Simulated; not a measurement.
```yaml
crystal:
  lattice:
    - [5.94600, 0.00000, 0.00000]
    - [0.00000, 5.94600, 0.00000]
    - [0.00000, 0.00000, 5.94600]
  atoms:
    - { symbol: Os, position: [0.00000, 0.00000, 0.00000] }
    - { symbol: Os, position: [0.50000, 0.00000, 0.50000] }
    - { symbol: Os, position: [0.50000, 0.50000, 0.00000] }
    - { symbol: Os, position: [0.00000, 0.50000, 0.50000] }
    - { symbol: Se, position: [0.38200, 0.38200, 0.38200] }
    - { symbol: Se, position: [0.11800, 0.61800, 0.88200] }
    - { symbol: Se, position: [0.88200, 0.11800, 0.61800] }
    - { symbol: Se, position: [0.61800, 0.88200, 0.11800] }
    - { symbol: Se, position: [0.61800, 0.61800, 0.61800] }
    - { symbol: Se, position: [0.88200, 0.38200, 0.11800] }
    - { symbol: Se, position: [0.11800, 0.88200, 0.38200] }
    - { symbol: Se, position: [0.38200, 0.11800, 0.88200] }
```

Space group Pa-3; not relaxed (largest force 0.7 eV/Å); the calculation finds a residual pressure of about 5 GPa at this fixed cell.

Computed with DFT PBE, scalar-relativistic, plane waves, PAW.

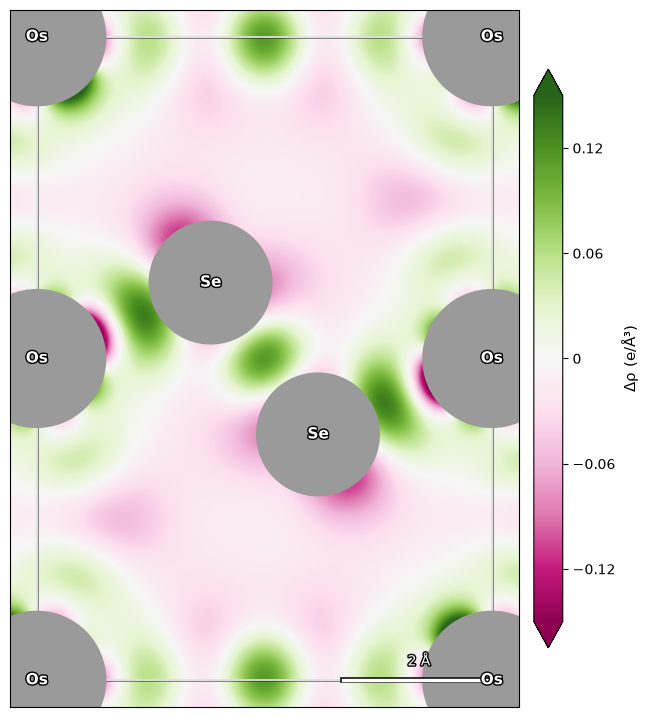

OsSe2. Deformation density (self-consistent density less superposed neutral spherical atoms): a map on the (101) plane of the conventional cell, with grey discs over the atomic cores. Cores are masked to 0.9 Å (Os) and 0.8 Å (Se).

Core electrons are frozen (PAW), so the fields are smoothed inside the atomic spheres.

> What does the deformation density say about the bonding?

Se–Se (2.43 Å): Δρ is +0.11 e/Å³ at the midpoint, where it peaks: a build-up of bond charge. Os–Se (2.48 Å): Δρ is +0.07 e/Å³ at the midpoint. Over the whole cell, outside the masked cores, the largest gain, 0.13 e/Å³, lies 0.9 Å from a selenium nucleus and 1.6 Å from an osmium one, and the largest loss lies at the edge of the masked core of Os. In all about 0.27 e an atom is rearranged against the free atoms. Bader charges: Os +0.31 and Se −0.15 e.

Cost of the run: 2.3 min on 1 thread of Arm Neoverse V2, on a shared host, peak memory 0.69 GiB.
